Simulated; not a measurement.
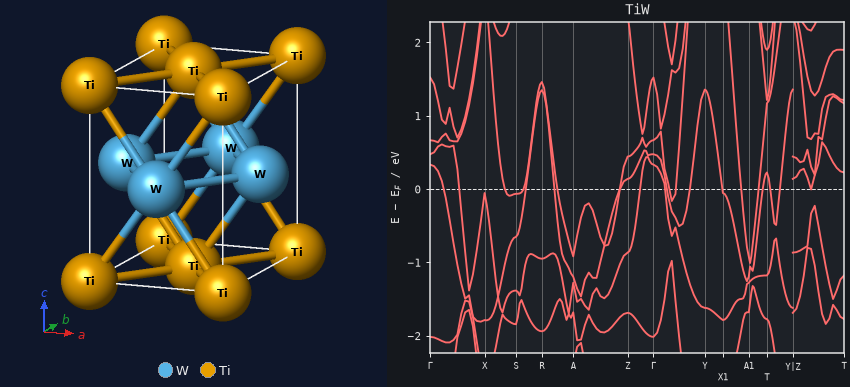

Band structure, beside the structure. Energies are counted from the Fermi level.

Input of the run:

```yaml
crystal:
  lattice:
    - [1.59372522, -2.2546343387, 0.0]
    - [1.59372522, 2.2546343387, 0.0]
    - [0.0, 0.0, 4.4681168022]
  atoms:
    - { symbol: W, position: [0.5, 0.5, 0.5] }
    - { symbol: Ti, position: [0.0, 0.0, 0.0] }
hamiltonian:
  xc: pbesol
  pseudopotentials: { kind: paw }
kpoints:
  mp_grid: { grid: [10, 10, 6] }
  band_path:
    path:
      - [[0.0, 0.0, 0.0], [0.3749150209, 0.3749150209, 0.0], [0.0, 0.5, 0.0], [0.0, 0.5, 0.5], [0.3749150209, 0.3749150209, 0.5], [0.0, 0.0, 0.5], [0.0, 0.0, 0.0], [-0.5, 0.5, 0.0], [-0.3749150209, 0.6250849791, 0.0], [-0.3749150209, 0.6250849791, 0.5], [-0.5, 0.5, 0.5], [-0.5, 0.5, 0.0]]
      - [[0.0, 0.0, 0.5], [-0.5, 0.5, 0.5]]
    npoints: 14
scf:
  occupations: { method: fermi_dirac, width: 0.05 }
  n_extra_bands: 6
output:
  forces: true
  stress: true
  eigenvalues: true
  fatbands: true
  write_density: true
  write_potential: true
  elf: true
  volumetric_format: npy
```

System: TiW, space group Cmmm (No. 65), 2 atoms in the primitive cell.

Level of theory: PBEsol, built-in PAW, no spin polarisation, no spin-orbit coupling, 10×10×6 k mesh, 420 eV cutoff, Fermi-Dirac smearing of 0.05 eV.

### Does this material conduct, going by its bands?

A metal: bands cross the Fermi level along this path.

Spin-orbit coupling is left out, which matters for W. The PAW data sets were made with another functional. The cell is at −5 GPa in this functional. The cell comes from a database of computed structures, and whether it is the stable form of this composition wasn't checked. Bands are joined in order of energy, so crossings between the computed points show as kinks or gaps. In reduced coordinates of the cell that was run, X is (0.375, 0.375, 0), S is (0, 0.5, 0), R is (0, 0.5, 0.5), A is (0.375, 0.375, 0.5), Z is (0, 0, 0.5), Y is (−0.5, 0.5, 0), X1 is (−0.375, 0.625, 0), A1 is (−0.375, 0.625, 0.5) and T is (−0.5, 0.5, 0.5).

Time and hardware: the PBEsol band structure behind this (2 atoms in its input) needed 10 s on 2 threads of AMD EPYC (Zen 3), with a peak memory of 0.42 GiB. Launch command: `dft run input.yaml --threads 2 --pin off --max-ram 5632MiB --backend cpu --events-out ev --progress --plain --runs-dir out`. The host was shared, and the program was a development build.
